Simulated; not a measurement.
System: InP (space group F-43m).

Computed with an electronic-structure code: plane-wave DFT, no spin polarisation; energies at scaled volumes of the given cell, shape and fractions fixed, counted from the fit's minimum, third-order Birch-Murnaghan fit. All runs: no spin polarisation.

```
       setting        value
        k mesh        4×4×4
   occupations  Fermi–Dirac
smearing width      0.05 eV
    potentials   built-in PAW
```

Settings that differ: LC-wPBE: density cutoff 1680 eV, wave cutoff 420 eV; HSE06: density cutoff 1680 eV, wave cutoff 420 eV; r2SCANh: density cutoff 2000 eV, wave cutoff 500 eV.

Predict the energy against volume, with one curve for each functional. The cases: LC-wPBE; HSE06; r2SCANh.

The fitted equilibrium volumes, smallest first, are LC-wPBE 24.510, r2SCANh 25.640, HSE06 25.763 Å³/atom. The fitted bulk moduli, smallest first, are HSE06 69.5, r2SCANh 71.4, LC-wPBE 88.1 GPa.

LC-wPBE:
```json
{"volume (Å³/atom)": "23.66", "energy (meV/atom)": "8.72"}
{"volume (Å³/atom)": "24.16", "energy (meV/atom)": "1.40"}
{"volume (Å³/atom)": "24.66", "energy (meV/atom)": "0.26"}
{"volume (Å³/atom)": "25.17", "energy (meV/atom)": "4.62"}
{"volume (Å³/atom)": "25.67", "energy (meV/atom)": "13.88"}
{"volume (Å³/atom)": "26.17", "energy (meV/atom)": "27.58"}
{"volume (Å³/atom)": "26.68", "energy (meV/atom)": "45.23"}
```

HSE06:
```json
{"volume (Å³/atom)": "23.66", "energy (meV/atom)": "43.72"}
{"volume (Å³/atom)": "24.16", "energy (meV/atom)": "24.34"}
{"volume (Å³/atom)": "24.66", "energy (meV/atom)": "11.04"}
{"volume (Å³/atom)": "25.17", "energy (meV/atom)": "3.13"}
{"volume (Å³/atom)": "25.67", "energy (meV/atom)": "0.07"}
{"volume (Å³/atom)": "26.17", "energy (meV/atom)": "1.37"}
{"volume (Å³/atom)": "26.68", "energy (meV/atom)": "6.59"}
```

r2SCANh:
```json
{"volume (Å³/atom)": "23.66", "energy (meV/atom)": "39.57"}
{"volume (Å³/atom)": "24.16", "energy (meV/atom)": "21.22"}
{"volume (Å³/atom)": "24.66", "energy (meV/atom)": "8.91"}
{"volume (Å³/atom)": "25.17", "energy (meV/atom)": "2.02"}
{"volume (Å³/atom)": "25.67", "energy (meV/atom)": "0.00"}
{"volume (Å³/atom)": "26.17", "energy (meV/atom)": "2.38"}
{"volume (Å³/atom)": "26.68", "energy (meV/atom)": "8.69"}
```

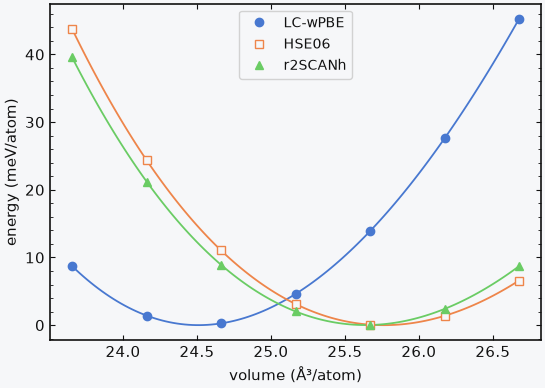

Keep in mind: coarse k mesh.

Wall times with 2 atoms in the input: HSE06 single point (7 runs), 8.2 to 9.3 s each; LC-wPBE single point (7 runs), 11 to 13 s each; r2SCANh single point (7 runs), 11 to 12 s each; HSE06 equation of state, 62 s; r2SCANh equation of state, 81 s; LC-wPBE equation of state, 82 s. They ran on 2 threads of Arm Neoverse V1 or Arm Neoverse V2. The times give a sense of scale, and aren't a controlled comparison. The hosts were shared, and the program was a development build.
